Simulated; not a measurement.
```xyz
4
Lattice="3.7957 0.0000 0.0000 0.0000 3.7957 0.0000 0.0000 0.0000 3.7957" Properties=species:S:1:pos:R:3 pbc="T T T"
Rh    0.0000    0.0000    0.0000
Rh    1.8979    1.8979    0.0000
Rh    1.8979    0.0000    1.8979
Rh    0.0000    1.8979    1.8979
```

Space group Fm-3m; the calculation finds a residual pressure of about −4 GPa at this fixed cell.

The calculation used DFT PBEsol, scalar-relativistic, plane waves, PAW.

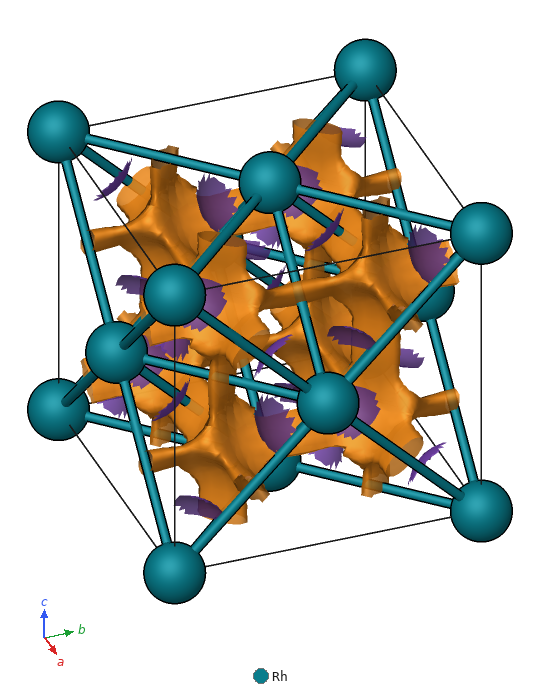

Rh. Bonding charge density, ρ(crystal) − Σ ρ(neutral atoms): orange surfaces at +0.05 and purple ones at −0.05 e/Å³, in the conventional cell seen at an oblique angle (the regions close to the nuclei are left out). Cores are masked to 0.9 Å (Rh).

The plotted fields are those of the smooth pseudo-waves, so they aren't physical inside the PAW spheres.

Where does charge go when the atoms form this crystal?

Rh–Rh (2.68 Å): Δρ is +0.06 e/Å³ at the midpoint.
Over the whole cell, outside the masked cores, the largest gain, 0.06 e/Å³, lies 1.3 Å from a rhodium nucleus, and the largest loss lies at the edge of the masked core of Rh.
In all about 0.32 e an atom is rearranged against the free atoms.

Timing: the run behind this took 4.2 s on 2 threads of Arm Neoverse N1, with a peak memory of 0.29 GiB. Command: `dft run input.yaml --threads 2 --pin off --max-ram 4096MiB --backend cpu --events-out ev --progress --plain --runs-dir out`. The host was shared with other jobs. The program was a development build.
